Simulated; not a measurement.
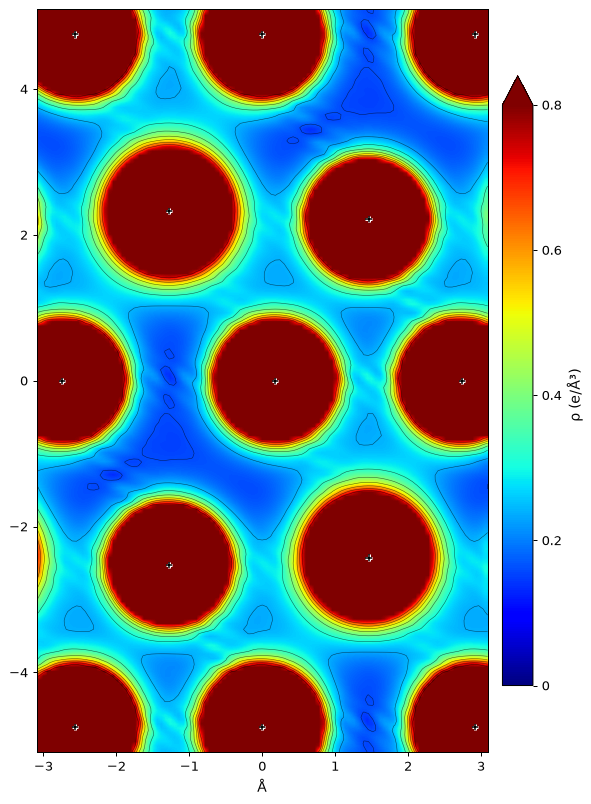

The valence electron density on a plane through atoms (crosses mark nuclei in the plane).

The calculation used DFT r2SCAN, scalar-relativistic, plane waves, PAW.

Candidates:
A. SiC, a = 5.33 Å, b = 3.08 Å, c = 10.44 Å, α = 90.00°, β = 104.78°, γ = 90.00°. Space group Cm; not relaxed (largest force 1.5 eV/Å).
B. Cu₃Sn, a = 5.48 Å, b = 5.48 Å, c = 4.31 Å, α = 90.00°, β = 90.00°, γ = 120.00°. Space group P6₃/mmc; a structure from a database of computed crystals, not necessarily the ambient phase; computed without spin polarisation.
C. Al₂Cu, a = 5.99 Å, b = 5.99 Å, c = 4.81 Å, α = 90.00°, β = 90.00°, γ = 90.00°. Space group I4/mcm; a structure from a database of computed crystals, not necessarily the ambient phase; computed without spin polarisation.

### Which candidate gave the map?

Candidate B: Cu₃Sn on the (001) plane of the conventional cell, which holds Cu and Sn. Cu–Cu (2.56 Å): ρ is about 0.29 e/Å³ halfway. Cu–Sn (2.74 Å): ρ at the midpoint is about 0.27 e/Å³.

Wall times: r2SCAN single point (2 runs, 8 to 12 atoms), 34 s to 2.4 min each on 1 to 2 threads; r2SCAN cell relaxation (8 atoms), 5.1 min on 2 threads. They ran on Intel Xeon at 2.5 GHz (Skylake/Cascade Lake). This isn't a like-for-like benchmark. The hosts were shared, and the program was a development build.
